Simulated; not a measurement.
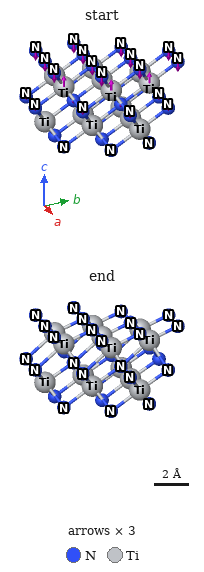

The structure of a slab of composition Ti$_{4}$N$_{5}$ (cut from the Fm-3m phase) before (top) and after (bottom) a constrained relaxation, at one scale. The purple arrows give the displacements, 3 times their true length.

The picture is a ball-and-stick view of the atoms within 5.0 Å of the atom that moves most (axes of the 3 × 3 repeat of the cell, outlined in the plane, without the vacuum), seen slightly off an axis.

Case: clean slab, lower half held. The slab is the (1 1 1) face of TiN. 4 atoms are held fixed.

The calculation used an electronic-structure code, DFT PBEsol, scalar-relativistic, plane waves, PAW.

Input file:
```yaml
crystal:
  lattice:
    - [2.9726300472, 0.0, 0.0]
    - [-1.4863150236, 2.5743731369, 0.0]
    - [0.0, 0.0, 26.7085690796]
  atoms:
    - { symbol: "N", position: [0.3333333333, 0.6666666667, 0.318249921] }
    - { symbol: Ti, position: [0.6666666667, 0.3333333333, 0.3636874408] }
    - { symbol: "N", position: [0.0, 0.0, 0.4091249605] }
    - { symbol: Ti, position: [0.3333333333, 0.6666666667, 0.4545624803] }
    - { symbol: "N", position: [0.6666666667, 0.3333333333, 0.5] }
    - { symbol: Ti, position: [0.0, 0.0, 0.5454375197] }
    - { symbol: "N", position: [0.3333333333, 0.6666666667, 0.5908750395] }
    - { symbol: Ti, position: [0.6666666667, 0.3333333333, 0.6363125592] }
    - { symbol: "N", position: [0.0, 0.0, 0.681750079] }
basis:
  ecutwfc: 420
kpoints:
  mp_grid: { grid: [12, 12, 1] }
hamiltonian:
  xc: pbesol
scf:
  occupations: { method: gaussian, width: 0.1 }
output:
  forces: true
  eigenvalues: true
  write_density: true
  write_potential: true
  elf: true
  volumetric_format: npy
relax:
  adjacent_minimum: "off"
  f_tol: 0.03
  max_steps: 70
  constraints: [{ sites: [0, 1, 2, 3] }]
efield:
  axis: 3
  dipole_correction: true
  ramp_width: 0.04
```

Run as
```bash
dft run input.yaml --threads 2 --pin off --max-ram 5120MiB --backend cpu --events-out ev --progress --plain --runs-dir out
```

What changed between the two?

Over 5 geometry steps the energy falls by 1.305 eV per cell of the calculation. The largest force component left free by the constraints goes from 5.7 to 0.0015 eV/Å. The atom that moves furthest is Ti8 (0.22 Å along the normal (+c)). By element the largest moves are Ti 0.22 Å, N 0.21 Å. The cell stays as it was. Among the contacts that change: Ti8–N9 2.102 → 1.885 Å, N7–Ti8 2.102 → 2.283 Å, Ti6–Ti8 2.973 → 3.143 Å, Ti6–N7 2.102 → 2.054 Å. Bond angles that change, for instance: N7–Ti8–N9 180.0° → 163.2°, N9–Ti8–N9 90.0° → 104.1°, Ti8–N9–Ti8 90.0° → 104.1°.

Limits of the set-up: the cell has an odd number of electrons but was run without spin polarisation.

Timing: a run of the PBEsol relaxation behind this (9 atoms in its input) needed 31 s of wall time on 2 threads of AMD EPYC 9R45 (Zen 5), with a peak memory of 0.54 GiB. The host was shared, so the time is rough. The program was a development build.
